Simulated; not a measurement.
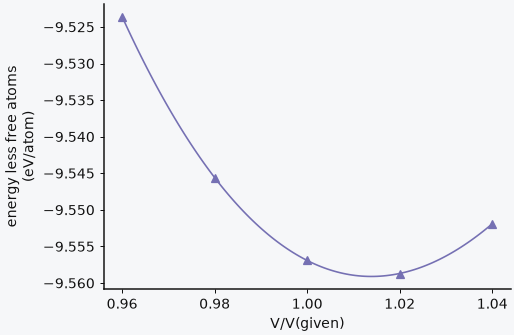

The picture above shows the energy less free atoms against V/V(given) for TiOs, space group Pm-3m (No. 221).

Starting cell:
```
CELL_PARAMETERS angstrom
3.08000 0.00000 0.00000
0.00000 3.08000 0.00000
0.00000 0.00000 3.08000
ATOMIC_POSITIONS crystal
Ti 0.50000 0.50000 0.50000
Os 0.00000 0.00000 0.00000
```

Computed with an electronic-structure code: periodic Kohn-Sham DFT of a crystal at fixed atoms, scaled to the stated factor times the given cell; pressure positive in compression, energy less spherical unpolarised free atoms. Level: PBE.

method all-electron LAPW; relativity scalar; k mesh 13×13×13; occupations Fermi–Dirac; smearing width 0.03 eV; basis error target 0.5 (meV/atom); nucleus Gaussian.

V(given) is 14.61 Å³/atom.

From this curve and the settings, what does the calculation give for the pressure at the same points?

The pressure falls from 15.2 GPa at V/V(given) 0.96 to −5.9 GPa at 1.04, and changes sign near 1.01.

```csv
V/V(given),pressure (GPa)
0.96,15.2
0.98,9.0
1.00,3.5
1.02,-1.5
1.04,-5.9
```

Limits of the calculation: no spin-orbit coupling on heavy atoms.

Run times: 5 timed runs behind this (inputs of 2 atoms) took 24 to 47 s of wall time each (median 39 s), on one thread of Intel Xeon Platinum 8488C (Sapphire Rapids). The hosts were shared, so the times are rough. The program was a development build.
